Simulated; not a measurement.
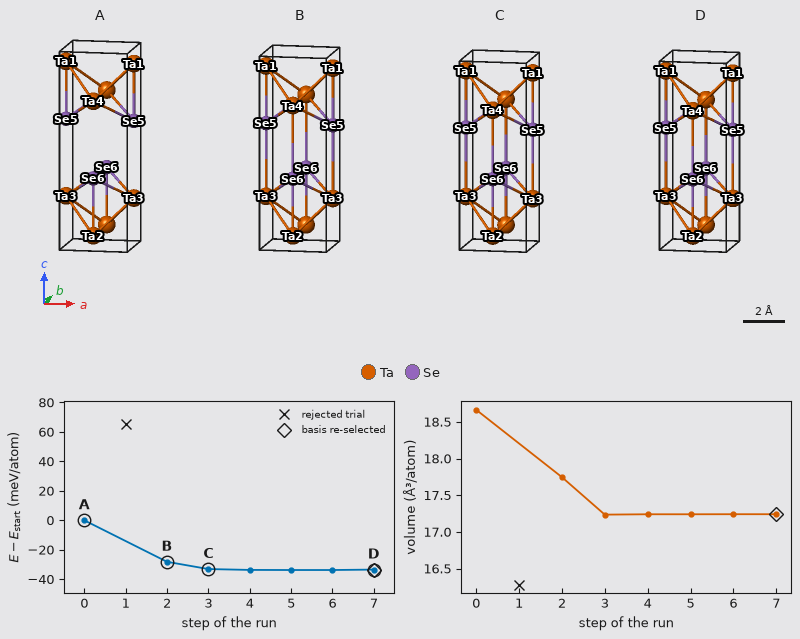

Frames of a relaxation of solid Ta2Se (set up in P4/nmm), marked on the history of the run. A ball-and-stick model of the cell of the calculation, seen slightly off an axis.

The run lets cell and atoms move.

Level of theory: Kohn-Sham DFT of a periodic cell, PBEsol with D3(BJ), built-in PAW.

Input
```yaml
crystal:
  lattice:
    - [3.375, 0.0, 0.0]
    - [0.0, 3.375, 0.0]
    - [0.0, 0.0, 9.832]
  atoms:
    - { symbol: Ta, position: [0.0, 0.5, 0.9224] }
    - { symbol: Ta, position: [0.5, 0.0, 0.0776] }
    - { symbol: Ta, position: [0.0, 0.5, 0.2447] }
    - { symbol: Ta, position: [0.5, 0.0, 0.7553] }
    - { symbol: Se, position: [0.0, 0.5, 0.6335] }
    - { symbol: Se, position: [0.5, 0.0, 0.3665] }
hamiltonian:
  xc: pbesol
  pseudopotentials: { kind: paw }
  dispersion: d3bj
kpoints:
  mp_grid: { grid: [8, 8, 3] }
scf:
  occupations: { method: fermi_dirac, width: 0.05 }
output:
  forces: true
  stress: true
  eigenvalues: true
relax:
  f_tol: 0.01
  max_steps: 40
  cell: { stress_tol: 0.05 }
```

Command:
```bash
dft run input.yaml --threads 2 --pin off --max-ram 5632MiB --backend cpu --events-out ev --progress --plain --runs-dir out
```

> What happens along the run?

After 5 accepted moves (7 points after the start) the energy has fallen by 33.4 meV per atom. The largest force component goes from 0.16 to 0.0024 eV/Å. The pressure goes from −8.06 to −0.02 GPa. The line search rejected the trial step at point 1 of the run, counted from 0. The SCF was repeated once at an unchanged geometry on a basis and grid sized afresh for the cell, which shifted the energy by 0.3 meV per atom at most. The largest moves relative to the cell, 0.13 Å, are those of Se5 and Se6. Se5 goes along −c. By element the largest moves are Se 0.13 Å, Ta 0.10 Å. The drawn cell changes as follows: a = b 3.375 → 3.327 Å (−1.4 %), c 9.832 → 9.348 Å (−4.9 %); the volume changes by −7.6 %. Some distances before and after: Ta3–Se5 3.823 → 3.401 Å, Se5–Se6 3.548 → 3.246 Å, Ta1–Ta1 3.375 → 3.327 Å, Ta3–Se6 2.670 → 2.625 Å. The space group stays P4/nmm (No. 129). At step 1 the optimiser overshot: the energy rose above the start, and later steps came back. Energy changes below include the shifts from bases selected anew. From step 0 to 2: Se atoms move most (0.07 Å), volume −4.9 %, energy −28.2 meV per atom. From step 2 to 3: Se atoms move most (0.07 Å), volume −2.9 %, energy −4.9 meV per atom. From step 3 to 7: Ta atoms move most (0.02 Å), energy −0.4 meV per atom.

The PBEsol+D3(BJ) cell relaxation behind this (6 atoms in its input) needed 96 s of wall time on 2 threads of Intel Xeon at 2.5 GHz (Skylake/Cascade Lake), with a peak memory of 0.51 GiB. The host was shared, and the program was a development build.
